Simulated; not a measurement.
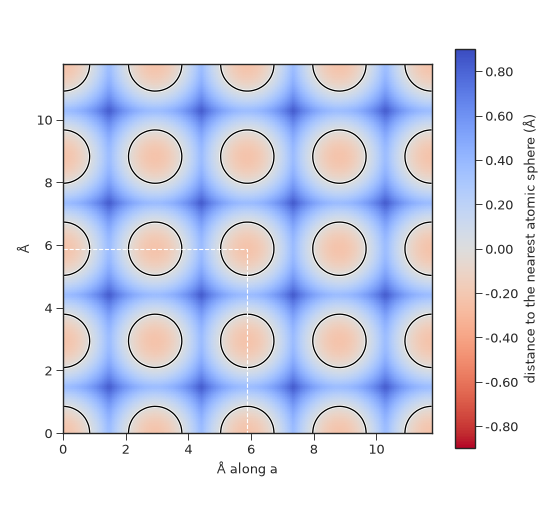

Map of the distance to the nearest atomic sphere in SmS (Fm-3m, No. 225), computed on the section z = 0.250 (parallel to a and b; the dashed line is one cell). The black line marks the spheres' surfaces; positive values are empty space; unlabelled circles belong to atoms above or below the section.

Hard-sphere model; Shannon crystal radii (six-coordinate where tabulated): Sm 1.36 Å, S 1.70 Å.

The cell is taken from a calculation's input that goes back to an entry of the Crystallography Open Database (an earlier step may have relaxed or displaced it).

```cif
data_structure
_symmetry_space_group_name_H-M 'Fm-3m'
_symmetry_Int_Tables_number 225
_cell_length_a 5.8800
_cell_length_b 5.8800
_cell_length_c 5.8800
_cell_angle_alpha 90.000
_cell_angle_beta 90.000
_cell_angle_gamma 90.000
_cell_volume 203.30
loop_
_atom_site_label
_atom_site_type_symbol
_atom_site_symmetry_multiplicity
_atom_site_Wyckoff_symbol
_atom_site_fract_x
_atom_site_fract_y
_atom_site_fract_z
_atom_site_occupancy
Sm1 Sm 4 b 0.50000 0.00000 0.00000 1
S1 S 4 a 0.00000 0.00000 0.00000 1
```

> Where is the largest hole in this section, and how large is it?

At 0.250, 0.250, 0.250 (fractional), where the distance reaches 0.85 Å; it is enclosed by 4 S (then 4 Sm) in a tetrahedral arrangement. It is the largest hole of the crystal.

> How much of the crystal lies outside the spheres?

About 39 % of the cell's volume, and 73 % of this section's area.

> What can pass through?

The largest sphere that fits anywhere has a diameter of 1.69 Å; the largest that can travel through the crystal, about 0.8 Å.

The calculation behind this (2 atoms in its input) took 2.4 min of wall time on one thread (processor not recorded). The program was a development build.
